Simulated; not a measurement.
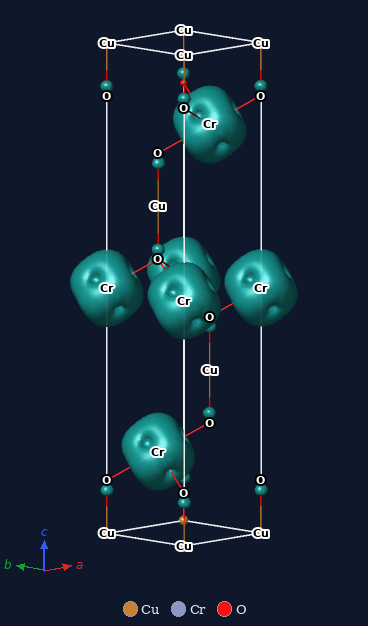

Figure 1: CrCuO2. Isosurfaces of the spin density at +0.05 (teal) and −0.05 e/Å³ (pink), seen at an oblique angle. Sticks mark near contacts.

Space group R-3m; spin-polarised.

Level of theory: Kohn-Sham DFT of a periodic cell, PBEsol, built-in PAW.

Core electrons are frozen (PAW), and the valence fields are smoothed inside the atomic spheres.

```
CELL_PARAMETERS angstrom
2.95344 0.00000 0.00000
-1.47672 2.55776 0.00000
0.00000 0.00000 16.98523
ATOMIC_POSITIONS crystal
Cu 0.00000 0.00000 0.00000
Cu 0.66667 0.33333 0.33333
Cu 0.33333 0.66667 0.66667
Cr 0.33333 0.66667 0.16667
Cr 0.00000 0.00000 0.50000
Cr 0.66667 0.33333 0.83333
O 0.66667 0.33333 0.22541
O 0.33333 0.66667 0.55875
O 0.00000 0.00000 0.89208
O 0.00000 0.00000 0.10792
O 0.66667 0.33333 0.44125
O 0.33333 0.66667 0.77459
```

Describe the spin distribution.

The largest spin moments sit on Cr: +2.4 μB (×3) in one cell of 12 atoms: parallel main moments, as the calculation's own cell holds one site of this kind. The cell of the calculation (4 atoms) carries 3.0 μB of net spin moment. Only one sign reaches the isovalue.

A run of the PBEsol single point behind this (4 atoms in its input) took 21 s of wall time on one thread of Intel Xeon at 2.3 GHz, with a peak memory of 0.56 GiB. The command was `dft run input.yaml --threads 1 --pin off --max-ram 3584MiB --backend cpu --events-out ev --progress --plain --runs-dir out`. The host was shared with other jobs. The program was a development build.
